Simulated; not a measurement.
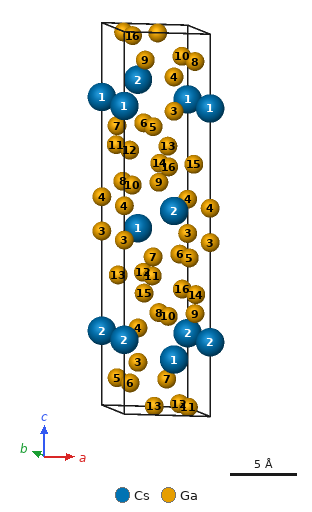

Crystalline CsGa₇ (built on the database_166 type), before the relaxation. The picture is a spheres-only view of the conventional cell (3 times the calculation's cell), seen slightly off an axis. Lengths and directions refer to the drawn axes.

Case: structure reported for this formula (R-3m, No. 166).

Computed with DFT PBE, scalar-relativistic, plane waves, PAW.

The input:
```yaml
crystal:
  lattice:
    - [3.3812823073, 1.9521842504, 9.7410310018]
    - [-3.3812823073, 1.9521842504, 9.7410310018]
    - [0.0, -3.9043685007, 9.7410310018]
  atoms:
    - { symbol: Cs, position: [0.805744535, 0.805744535, 0.805744535] }
    - { symbol: Cs, position: [0.194255465, 0.194255465, 0.194255465] }
    - { symbol: Ga, position: [0.4551207294, 0.4551207294, 0.4551207294] }
    - { symbol: Ga, position: [0.5448792706, 0.5448792706, 0.5448792706] }
    - { symbol: Ga, position: [0.2161978838, 0.7945037106, 0.2161978838] }
    - { symbol: Ga, position: [0.2161978838, 0.2161978838, 0.7945037106] }
    - { symbol: Ga, position: [0.7945037106, 0.2161978838, 0.2161978838] }
    - { symbol: Ga, position: [0.7838021162, 0.2054962894, 0.7838021162] }
    - { symbol: Ga, position: [0.2054962894, 0.7838021162, 0.7838021162] }
    - { symbol: Ga, position: [0.7838021162, 0.7838021162, 0.2054962894] }
    - { symbol: Ga, position: [0.8175520582, 0.419857737, 0.8175520582] }
    - { symbol: Ga, position: [0.8175520582, 0.8175520582, 0.419857737] }
    - { symbol: Ga, position: [0.419857737, 0.8175520582, 0.8175520582] }
    - { symbol: Ga, position: [0.1824479418, 0.580142263, 0.1824479418] }
    - { symbol: Ga, position: [0.580142263, 0.1824479418, 0.1824479418] }
    - { symbol: Ga, position: [0.1824479418, 0.1824479418, 0.580142263] }
basis:
  ecutwfc: 420
kpoints:
  mp_grid: { grid: [6, 6, 6] }
hamiltonian:
  xc: pbe
scf:
  occupations: { method: gaussian, width: 0.1 }
output:
  forces: true
  stress: true
  eigenvalues: true
relax:
  adjacent_minimum: "off"
  f_tol: 0.01
  max_steps: 80
  cell: { stress_tol: 0.05 }
```

Launched with:
```bash
dft run input.yaml --threads 1 --pin off --max-ram 2560MiB --backend cpu --events-out ev --progress --plain --runs-dir out
```

Q: Where does the relaxation end?

A: The energy falls by 6.7 meV per cell of the calculation in 2 accepted moves (3 points after the start). The largest force component goes from 0.066 to 0.006 eV/Å. The pressure goes from 0.18 to 0.02 GPa. The SCF was repeated once at an unchanged geometry on a basis and grid sized afresh for the cell, which shifted the energy by 0.3 meV per cell of the calculation at most. The largest moves relative to the cell, 0.010 Å, are those of Ga5, Ga6, Ga7, Ga8, Ga9 and Ga10. Ga6 goes in a general direction near [−1 −2 0]. Largest moves by element: Ga 0.010 Å, Cs 0.007 Å. The volume changes by +0.4 %, with a = b 6.763 → 6.758 Å (−0.1 %), c 29.223 → 29.391 Å (+0.6 %). Some distances before and after: Ga10–Ga12 2.835 → 2.862 Å, Ga5–Ga6 2.852 → 2.834 Å, Cs1–Ga10 3.838 → 3.854 Å, Ga3–Ga5 2.630 → 2.641 Å. The space group stays R-3m (No. 166). The run took 5.7 min on 1 thread of Arm Neoverse V2 (shared host), peak memory 1.3 GiB.

Step by step:

```tsv
step	E − E(0), meV/atom	largest force component, eV/Å	pressure, GPa	volume, Å³/atom	note
0	0.00	0.0663	0.18	24.112	
1	-0.39	0.0196	0.03	24.195	
2	-0.40	0.0060	0.02	24.216	
3	-0.42	0.0060	0.02	24.216	same geometry, new basis
```
